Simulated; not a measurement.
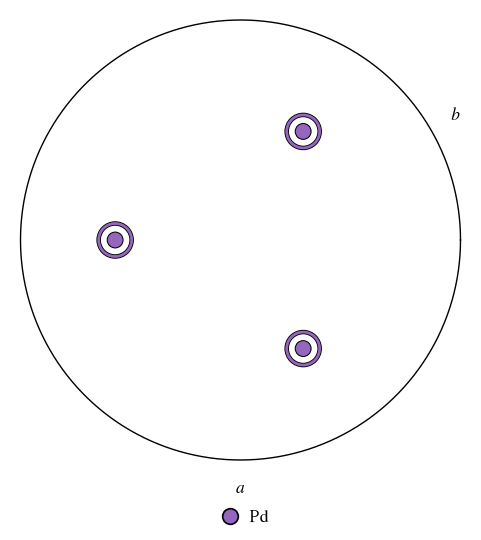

Directions from one tellurium atom at (1/3, 2/3, 1/4) to its bonded neighbours, in stereographic projection down c (filled: above the plane of the page or in it, open: below). Crystal: TePd, the end point of a relaxation at fixed volume with DFT r2SCAN, scalar-relativistic, plane waves, PAW. The drawing is computed from the coordinates (standard cell, symmetry found to 0.002 Å).

Neighbours are counted up to 3.38 Å for Pd.

```
Te Pd
1.0
     4.14367    0.00000    0.00000
    -2.07183    3.58852    0.00000
     0.00000    0.00000    5.67101
Te Pd
2 2
Direct
  0.33333 0.66667 0.25000
  0.66667 0.33333 0.75000
  0.00000 0.00000 0.00000
  0.00000 0.00000 0.50000
```

Question: How many neighbours are there, and at what angles?

Answer: 6: 6 Pd at 2.78 Å. Angles between bonds: 61° (3×), 96° (6×), 129° (6×).

Question: What is the site's symmetry in the crystal?

Answer: Point group -6m2 (D3h), order 12: one −6 axis, three twofold axes, four mirror planes. In P6₃/mmc (No. 194) this is Wyckoff position 2c.

Timing: a run of the r2SCAN fixed-volume relaxation behind this (4 atoms in its input) took 1.9 min of wall time on one thread of Arm Neoverse V2, with a peak memory of 0.76 GiB. The host was shared, so the time is rough. The program was a development build.
